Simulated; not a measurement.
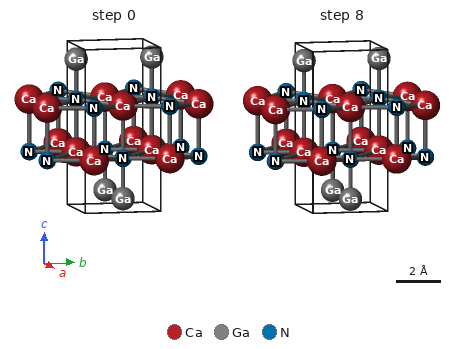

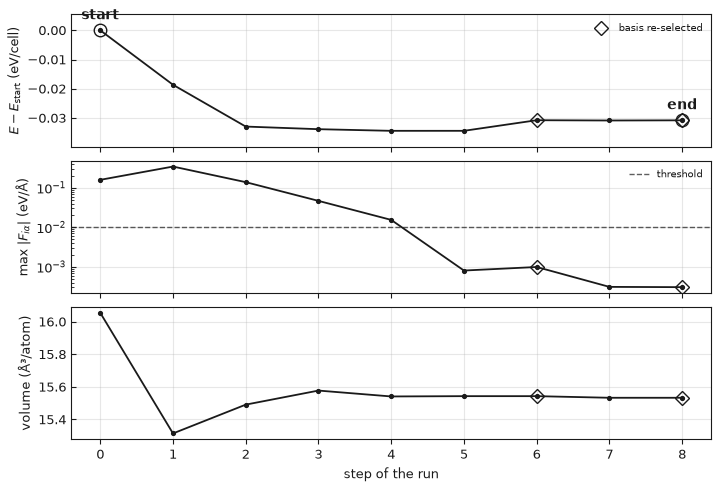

First and last geometry of a relaxation of crystalline CaGaN (built on the database type), with the history of the run. A ball-and-stick model of the cell of the calculation, seen slightly off an axis.

Case: structure reported for this formula (P4/nmm, No. 129).

Computed with DFT PBEsol, scalar-relativistic, plane waves, PAW.

Input
```yaml
crystal:
  lattice:
    - [3.57, 0.0, 0.0]
    - [0.0, 3.57, 0.0]
    - [0.0, 0.0, 7.558]
  atoms:
    - { symbol: Ca, position: [0.0, 0.5, 0.6503] }
    - { symbol: Ca, position: [0.5, 0.0, 0.3497] }
    - { symbol: Ga, position: [0.0, 0.5, 0.0839] }
    - { symbol: Ga, position: [0.5, 0.0, 0.9161] }
    - { symbol: "N", position: [0.0, 0.5, 0.33] }
    - { symbol: "N", position: [0.5, 0.0, 0.67] }
basis:
  ecutwfc: 420
kpoints:
  mp_grid: { grid: [10, 10, 6] }
hamiltonian:
  xc: pbesol
scf:
  occupations: { method: gaussian, width: 0.1 }
output:
  forces: true
  stress: true
  eigenvalues: true
relax:
  adjacent_minimum: "off"
  f_tol: 0.01
  max_steps: 80
  cell: { stress_tol: 0.05 }
```

Launched with:
```bash
dft run input.yaml --threads 1 --pin off --max-ram 2560MiB --backend cpu --events-out ev --progress --plain --runs-dir out
```

### What do the curves and the structures tell?

It converged. The largest moves relative to the cell, 0.016 Å, are those of Ga3 and Ga4. Ga3 goes along −c. Largest moves by element: Ga 0.016 Å, Ca 0.010 Å, N 0.006 Å. The volume changes by −3.2 %, with a = b 3.570 → 3.534 Å (−1.0 %), c 7.558 → 7.462 Å (−1.3 %). Near-neighbour distances that change, for instance: Ca1–Ca2 3.396 → 3.345 Å, Ca1–N5 2.421 → 2.386 Å, Ca1–N6 2.529 → 2.504 Å, Ga3–N5 1.860 → 1.846 Å. The space group stays P4/nmm (No. 129). After 6 accepted moves (8 points after the start) the energy has fallen by 30.8 meV per cell of the calculation. Largest force component: 0.16 eV/Å at the start, 0.00031 eV/Å at the end. Pressure: −2.79 GPa at the start and 0.00 GPa at the end. The SCF was repeated twice at an unchanged geometry on a basis and grid sized afresh for the cell, which shifted the energy by 3.6 meV per cell of the calculation at most.

Time and hardware: the PBEsol cell relaxation behind this (6 atoms in its input) took 2.6 min (wall time) on one thread of Arm Neoverse V1, with a peak memory of 0.5 GiB. The host was shared, and the program was a development build.
